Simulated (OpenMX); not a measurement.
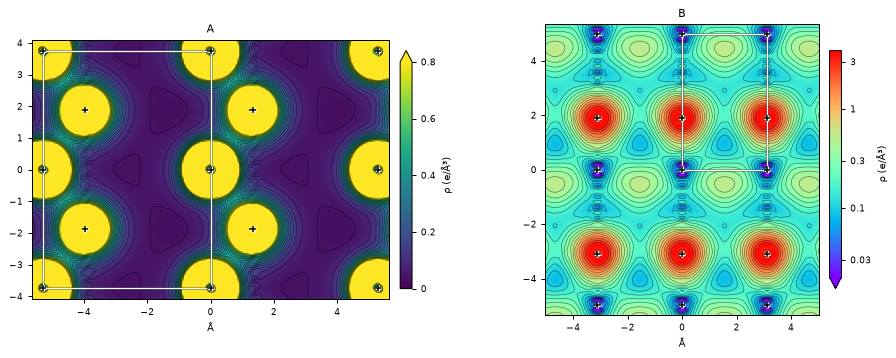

The valence pseudo-density of 2 systems, each on a plane through atoms (crosses mark nuclei in the plane).

Method: OpenMX 3.8.5, Kohn-Sham DFT of a periodic cell, LDA, OpenMX 2013 LDA set.

System 1: YN, the (110) plane of the conventional cell. Space group F-43m; a cell that goes back to a database of computed crystals (as listed there, or changed since), not necessarily the ambient phase; computed pressure about −6 GPa in this cell.

```yaml
crystal:
  lattice:
    - [5.29599, 0.00000, 0.00000]
    - [0.00000, 0.00000, -5.29599]
    - [0.00000, 5.29599, 0.00000]
  atoms:
    - { symbol: Y, position: [0.50000, 0.50000, 0.00000] }
    - { symbol: Y, position: [0.00000, 0.50000, 0.50000] }
    - { symbol: Y, position: [0.00000, 0.00000, 0.00000] }
    - { symbol: Y, position: [0.50000, 0.00000, 0.50000] }
    - { symbol: N, position: [0.25000, 0.75000, 0.25000] }
    - { symbol: N, position: [0.75000, 0.75000, 0.75000] }
    - { symbol: N, position: [0.75000, 0.25000, 0.25000] }
    - { symbol: N, position: [0.25000, 0.25000, 0.75000] }
```

System 2: AlN, the (100) plane of the conventional cell. Space group P6₃mc; computed pressure about −5 GPa in this cell.

**Which map belongs to which system?**

Panel A is system 1, YN: the plane holds Y and N. Y–N (2.29 Å): ρ is about 0.44 e/Å³ halfway. Panel B is system 2, AlN: the plane holds Al and N. Al–N (1.89 Å): the density is about 0.58 e/Å³ at the midpoint.

Of two timed runs behind this (LDA band structure; inputs of 2 to 4 atoms), the shorter took 55 s of wall time and the longer 2.8 min, on one thread of Arm Neoverse V1 or Arm Neoverse V2. Launch command of the longer: `openmx AlN.dat -nt 1 > AlN.std`. The hosts were shared with other jobs, which can slow a run.
